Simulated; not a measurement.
System: VCl$_{2}$O.

Space group Immm; the calculation finds a residual pressure of about −2 GPa at this fixed cell; spin-polarised. It comes out metallic at this level (no Hubbard term), which in such compounds can be an artefact. Net moment 1.0 μB in the 4-atom cell of the calculation; not all magnetic orders were tried. The cell comes from a database of computed structures, not from a measurement.

```cif
data_structure
_symmetry_space_group_name_H-M 'P 1'
_symmetry_Int_Tables_number 1
_cell_length_a 3.5179
_cell_length_b 3.6422
_cell_length_c 13.0891
_cell_angle_alpha 90.000
_cell_angle_beta 90.000
_cell_angle_gamma 90.000
_cell_volume 167.71
loop_
_atom_site_label
_atom_site_type_symbol
_atom_site_fract_x
_atom_site_fract_y
_atom_site_fract_z
_atom_site_occupancy
V1 V 0.50000 0.00000 0.50000 1
V2 V 0.00000 0.50000 0.00000 1
Cl1 Cl 0.00000 0.00000 0.62718 1
Cl2 Cl 0.50000 0.50000 0.12718 1
Cl3 Cl 0.50000 0.50000 0.87282 1
Cl4 Cl 0.00000 0.00000 0.37282 1
O1 O 0.50000 0.50000 0.50000 1
O2 O 0.00000 0.00000 0.00000 1
```

All numbers below come from an electronic-structure code, DFT PBE, scalar-relativistic, plane waves, PAW.

> What makes up the frontier states of this crystal?

Only one spin has states at and just above the Fermi level: the calculation gives a half-metallic state.
The states at the Fermi level: V 3d (85 %) and Cl 3p (10 %) by Löwdin projection on a minimal orbital set; in space V about 75 %, Cl about 20 % and O little.

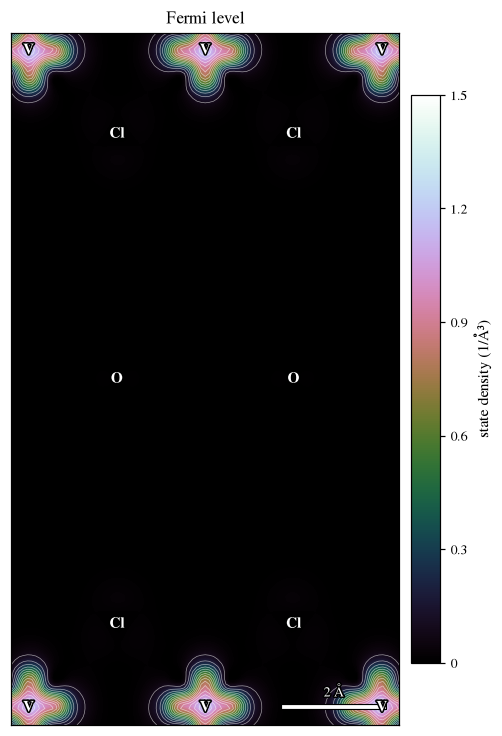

Computed densities of these states (window −0.25 to +0.25 eV about the Fermi level) on the (010) plane of the conventional cell.

The plotted fields are those of the smooth pseudo-waves, so they aren't physical inside the PAW spheres.

Cost of the run: 18 s on 2 threads of Arm Neoverse N1 (shared host), peak memory 0.55 GiB.
